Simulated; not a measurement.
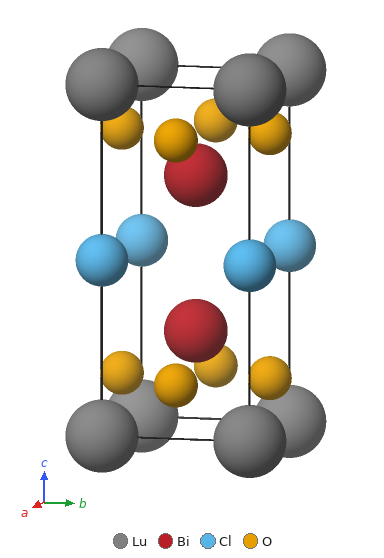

Drawn in the spheres-only manner and seen slightly off an axis. The conventional unit cell is drawn as a box.

LuBi₂ClO₄, space group P4/mmm (No. 123), a = 3.817 Å, b = 3.817 Å, c = 8.844 Å, α = 90.00°, β = 90.00°, γ = 90.00°. It goes back to a structure as deposited in the Crystallography Open Database. Earlier steps of the study may have refined or changed the cell and positions. A calculation with the program used it as input.

This one geometry was computed with an electronic-structure code (DFT, plane waves, PAW) at six levels of theory: PBE0, LDA, r2SCAN, r2SCANh, PBE with spin-orbit coupling and HSE06.

Which level gives the highest pressure at this volume, and what does that say about its equilibrium volume?

Answer. Highest: PBE with spin-orbit coupling (5.4 GPa), which points to the largest equilibrium volume. Lowest, with the smallest volume: LDA (-3.6 GPa). Levels within 0.5 GPa of each other can't be told apart.

How does the band gap change with the level of theory?

Answer. LDA: a gap of 1.16 eV, indirect; PBE with spin-orbit coupling: a gap of 1.17 eV, indirect; r2SCAN: a gap of 1.79 eV, indirect; HSE06: a gap of 2.45 eV, indirect; r2SCANh: a gap of 2.53 eV, indirect; PBE0: a gap of 3.14 eV, indirect.

Collect the results in a table.

Answer.
| level | cutoff (eV) | k-mesh of the run's cell | gap (eV) | pressure (GPa) |
| --- | --- | --- | --- | --- |
| PBE0 | 420 | 4×4×2 | 3.14 | 0.9 |
| LDA | 420 | 6×6×4 | 1.16 | -3.6 |
| r2SCAN | 500 | 6×6×4 | 1.79 | 1.4 |
| r2SCANh | 500 | 4×4×2 | 2.53 | 0.4 |
| PBE with spin-orbit coupling | 420 | 6×6×4 | 1.17 | 5.4 |
| HSE06 | 420 | 4×4×2 | 2.45 | 0.9 |

Gaps are taken on the k-mesh, the band path or extra points of each run.

Time and hardware: 6 timed runs behind this (inputs of 8 atoms) took 2.4 to 43 s of wall time each (median 27 s), on 4 threads of Intel Xeon 6975P-C (Granite Rapids). Of these: LDA single point, 2.4 s; r2SCAN single point, 5 s; HSE06 single point, 36 s; PBE0 single point, 36 s; r2SCANh single point, 43 s. The times give a sense of scale, and aren't a controlled comparison. The hosts were shared, so the times are rough. The program was a development build.
